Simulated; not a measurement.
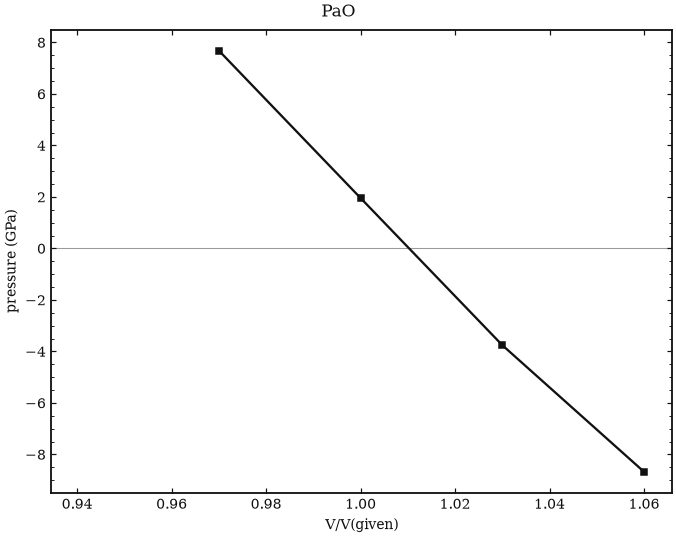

The picture above shows the pressure against V/V(given) for PaO, space group Fm-3m (No. 225).

Cell as given: a = 3.481 Å, b = 3.481 Å, c = 3.481 Å, α = 60.00°, β = 60.00°, γ = 60.00°; 2 atoms.

Computed with an electronic-structure code: periodic Kohn-Sham DFT of a crystal at fixed atoms, scaled to the stated factor times the given cell; pressure positive in compression. Level: PBE, no spin-orbit coupling.

- method: frozen-core PAW
- relativity: scalar
- k mesh: 9×9×9
- occupations: Fermi–Dirac
- smearing width: 0.03 eV
- wave cutoff: 420 eV
- PAW set: soft_2

V(given) is 14.91 Å³/atom.

The point at V/V(given) 0.941 is left out of the plot. What does the calculation give there?

```json
{"V/V(given)": "0.941", "pressure (GPa)": "15.4"}
```

Caveats: no spin-orbit coupling on heavy atoms; open f shell, the state may not be the lowest.

Timing: 5 timed runs behind this (inputs of 2 atoms) took 2.9 to 11 s of wall time each (median 3.1 s), on one thread (processor not recorded). The program was a development build.
